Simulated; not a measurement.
## Electronic structure of ZrSe3 in real space

```yaml
crystal:
  lattice:
    - [5.33165, 0.00006, 0.04140]
    - [0.00007, 7.37842, 0.00069]
    - [-1.17899, 0.00077, 9.36089]
  atoms:
    - { symbol: Zr, position: [0.29036, 0.74635, 0.66466] }
    - { symbol: Zr, position: [0.72251, 0.00007, 0.33849] }
    - { symbol: Se, position: [0.10812, 0.99998, 0.83567] }
    - { symbol: Se, position: [0.90838, 0.74899, 0.16821] }
    - { symbol: Se, position: [0.55403, 0.99996, 0.82693] }
    - { symbol: Se, position: [0.46092, 0.74879, 0.17294] }
    - { symbol: Se, position: [0.24409, 0.00006, 0.44436] }
    - { symbol: Se, position: [0.76843, 0.75261, 0.55644] }
    - { symbol: Zr, position: [0.29036, 0.25365, 0.66466] }
    - { symbol: Zr, position: [0.72349, 0.50007, 0.34126] }
    - { symbol: Se, position: [0.07675, 0.49996, 0.82505] }
    - { symbol: Se, position: [0.90853, 0.25121, 0.16830] }
    - { symbol: Se, position: [0.57021, 0.49996, 0.82507] }
    - { symbol: Se, position: [0.46104, 0.25144, 0.17285] }
    - { symbol: Se, position: [0.24437, 0.50005, 0.44331] }
    - { symbol: Se, position: [0.76842, 0.24742, 0.55644] }
```

Space group Pm (the run itself found P1); a cell that goes back to a database of computed crystals (as listed there, or changed since), not necessarily the ambient phase; started from the database structure prototype, which need not be the ambient phase; changed on purpose from its base cell (shaken).

These are results of DFT, PBEsol, plane waves, PAW, not measurements.

Core electrons are frozen (PAW), and the valence fields are smoothed inside the atomic spheres.

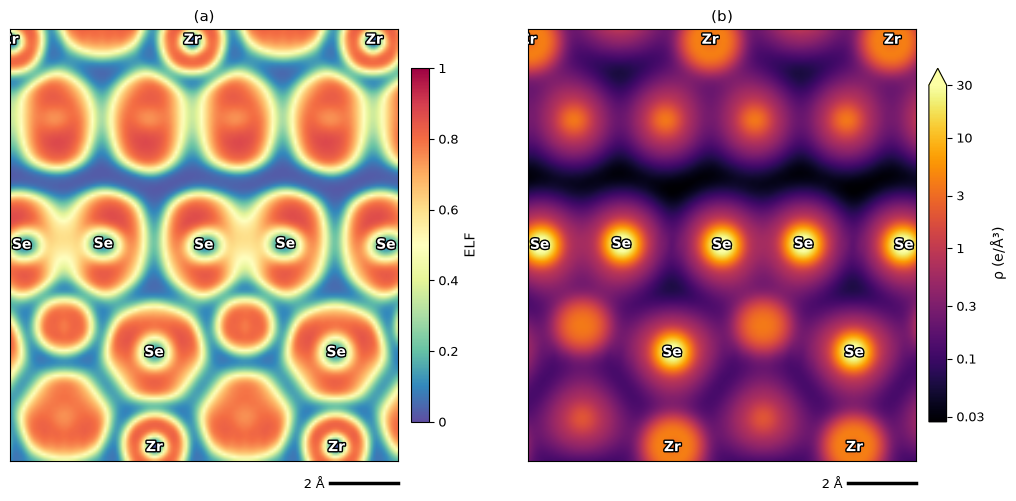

Figure 1. (a) ELF; (b) valence electron density on the (011) plane of the conventional cell.

Interpret the plot.

- Atoms in the plane: Zr and Se.
- Atoms just off the plane (Zr, 0.5 Å away and Se, 0.6 Å away) can leave unmarked features too.
- Se–Se (2.39 Å): ρ is about 0.6 e/Å³ halfway; the ELF peaks at about 0.60 between the atoms.
- Zr–Se (2.79 Å): ρ at the midpoint is about 0.33 e/Å³; the ELF is about 0.45 at the midpoint.
- Between the atoms the lowest density in this plane is 0.03 e/Å³.
- The features right at Zr lie inside the PAW spheres, where the map follows smoothed inner orbitals and isn't to be read closely.

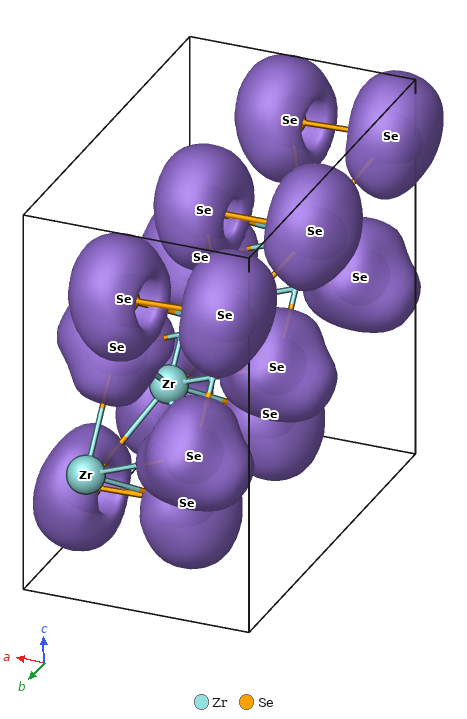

Figure 2. Isosurface of the electron localisation function at 0.7 (purple), seen at an oblique angle. Only the valence region is drawn (cores and ρ < 0.01 e/Å³ removed). Sticks mark near contacts.

Identify the bonds, lone pairs and shells in this picture.

The surface consists of twelve regions wrapped around Se (the valence shell of each), counted in one cell of 16 atoms. Any copies at cell faces, edges or corners count once.


 Zr–Se (2.70 Å): the ELF is about 0.45 at the midpoint.

Cost: the PBEsol relaxation behind this (16 atoms in its input) took 2.4 min of wall time on one NVIDIA H100 GPU, with 2 threads of AMD EPYC 7R13 (Zen 3). The host was shared, so the time is rough. The program was a development build.
